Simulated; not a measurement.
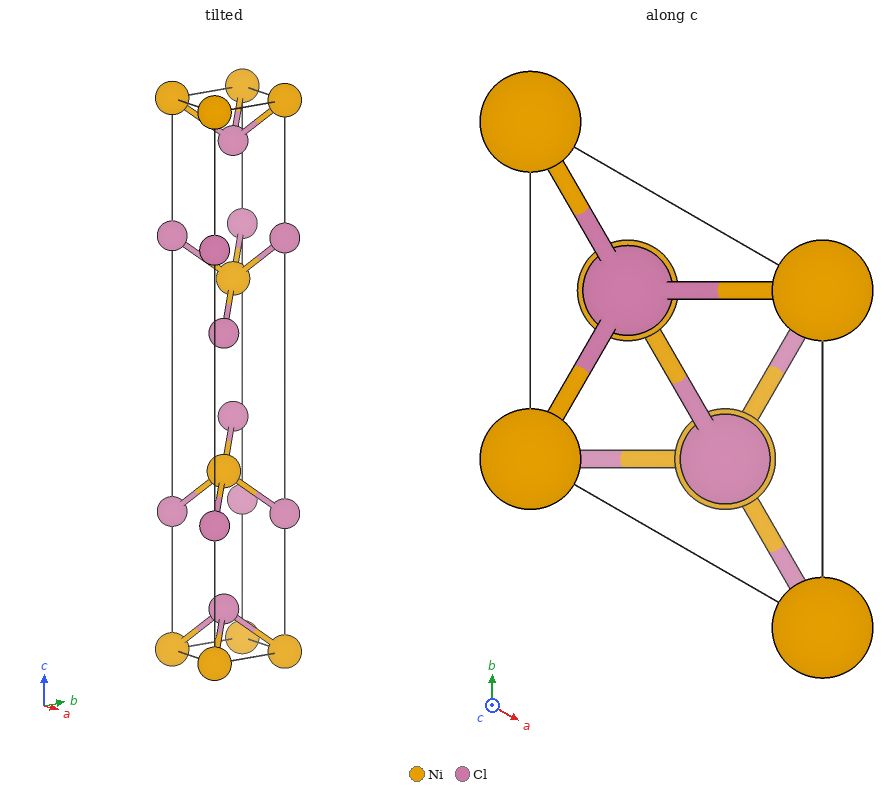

Structure drawing (ball-and-stick), viewed slightly off an axis and along the c axis. The parallelepiped is the conventional unit cell. Cell: a = 3.58 Å, b = 3.58 Å, c = 17.53 Å, α = 90.00°, β = 90.00°, γ = 120.00°.

Note that this is a structure as deposited in the Crystallography Open Database, scaled to 103.5 % of the listed volume, and that it hasn't been relaxed. It was run through an electronic-structure code as a DFT input.

> Characterise what is shown.

Chemical formula NiCl₂. The structure has R-3m (No. 166) symmetry and a rhombohedral (trigonal R) lattice. The prototype is cadmium chloride (CdCl₂) type. In the cell are 3 Ni, 6 Cl, which makes 3 formula units. The neighbours of Ni are six Cl in an octahedral arrangement at about 2.5 Å. Cl sits among three Ni in a trigonal pyramidal arrangement at about 2.5 Å. The contacts within bonding distance build NiCl2 layers parallel to (001).

Method used: DFT, PAW plane waves, PBE, spin-orbit. It ran with E_cut = 420 eV, k-points about 0.34 Å⁻¹ apart, Fermi-Dirac smearing of 0.026 eV, spinor wavefunctions.

> Which atoms carry magnetic moments in this run, and how do they order?

The state reached is antiferromagnetic. Sizes: Ni 1.5 μB; net moment 0.0 μB in the run's cell of 6 atoms.

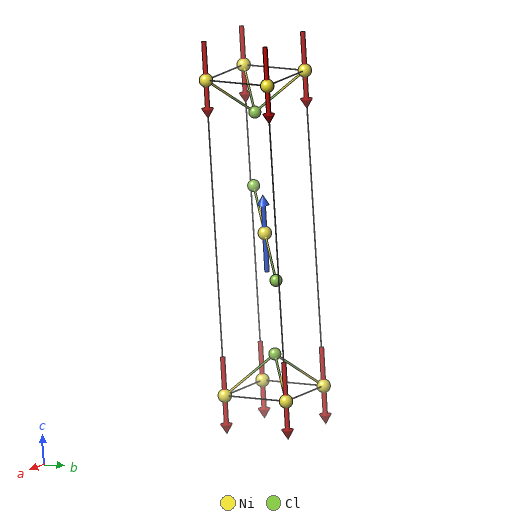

Site moments above 0.25 μB as arrows, small induced ones on non-metal atoms left out (red along the largest or up, blue against, purple across). The run's cell of 6 atoms is drawn in a reduced setting, so axes and origin can differ from the first picture.

> Does it come out as a metal, or with a gap?

A semiconductor at this level, with a gap of 1.32 eV on the k-mesh.

> Predict the Bader charges.

Ni +0.99 e; Cl -0.49 e.

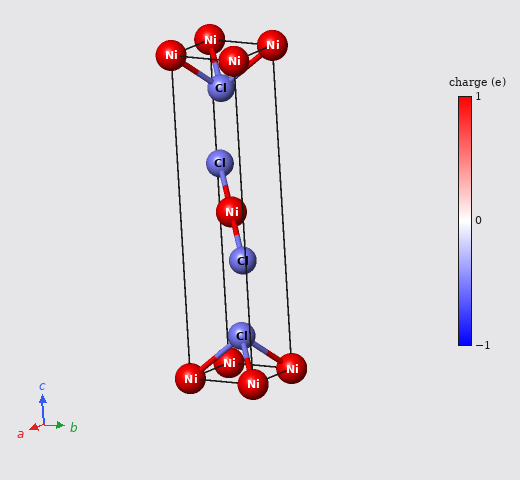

The atoms coloured by those charges. The run's cell of 6 atoms is drawn in a reduced setting, so axes and origin can differ from the first picture.

> Does this geometry sit at a stationary point of the energy?

No. The largest force is 1.30 eV/Å, on Cl. The pressure is -6.0 GPa, so the cell would contract.

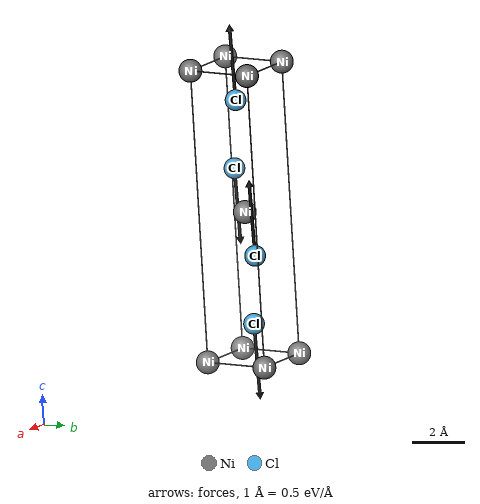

The forces as arrows. The run's cell of 6 atoms is drawn in a reduced setting, so axes and origin can differ from the first picture.

Cost: the run behind this (6 atoms in its input) took 5.6 min of wall time on 2 threads (processor not recorded). The program was a development build.
